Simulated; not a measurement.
Take the following structure.

```yaml
crystal:
  lattice:
    - [4.24125, 0.00000, 0.00000]
    - [0.00000, 4.24125, 0.00000]
    - [0.00000, 0.00000, 4.24125]
  atoms:
    - { symbol: Ti, position: [0.00000, 0.00000, 0.00000] }
    - { symbol: N, position: [0.50000, 0.00000, 0.00000] }
    - { symbol: Ti, position: [0.00000, 0.50000, 0.50000] }
    - { symbol: N, position: [0.50000, 0.50000, 0.50000] }
    - { symbol: Ti, position: [0.50000, 0.00000, 0.50000] }
    - { symbol: N, position: [0.00000, 0.00000, 0.50000] }
    - { symbol: Ti, position: [0.50000, 0.50000, 0.00000] }
    - { symbol: N, position: [0.00000, 0.50000, 0.00000] }
```

### Before looking at a picture, describe the arrangement of atoms.

The formula is TiN. Its lattice is face-centred cubic, its space group Fm-3m (No. 225). The arrangement is known as rock salt (NaCl type). The cell holds 8 atoms (4 Ti, 4 N), Z = 4. The polyhedra are TiN6 octahedra; they share corners and edges. Ti is coordinated by six N in an octahedral arrangement at 2.12 Å. N is surrounded by six Ti in an octahedral arrangement at 2.12 Å. Some metal-metal contacts may not be counted. The bonds build a three-dimensional framework.

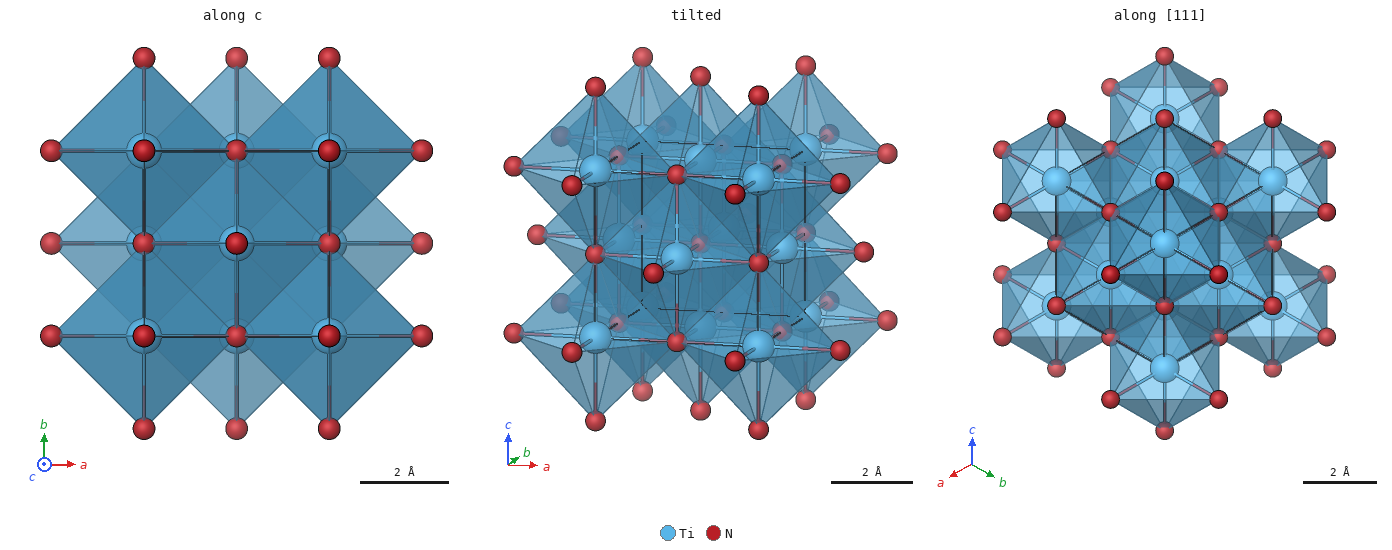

We look at a polyhedral model of the crystal along the c axis, slightly off an axis and along [111]. The conventional unit cell is drawn as a box. Some neighbours outside the box are added.

Provenance: a structure based on an entry of the Materials Project. Earlier steps of the study may have refined or changed the cell and positions. It was run through an electronic-structure code as a DFT input.

At this level of theory the cell isn't at rest (stretched, at -14 GPa), so its distances can differ from those at equilibrium, the more so the softer the solid.

Run time: the LDA single point behind this (2 atoms in its input) took 0.8 s of wall time on 8 threads of AMD EPYC 7R43 (Zen 3), with a peak memory of 0.32 GiB. Launch command: `dft run input.yaml --threads 8 --pin off --max-ram 20480MiB --backend cpu --events-out ev --progress --plain --runs-dir out`. The host was shared, so the time is rough. The program was a development build.
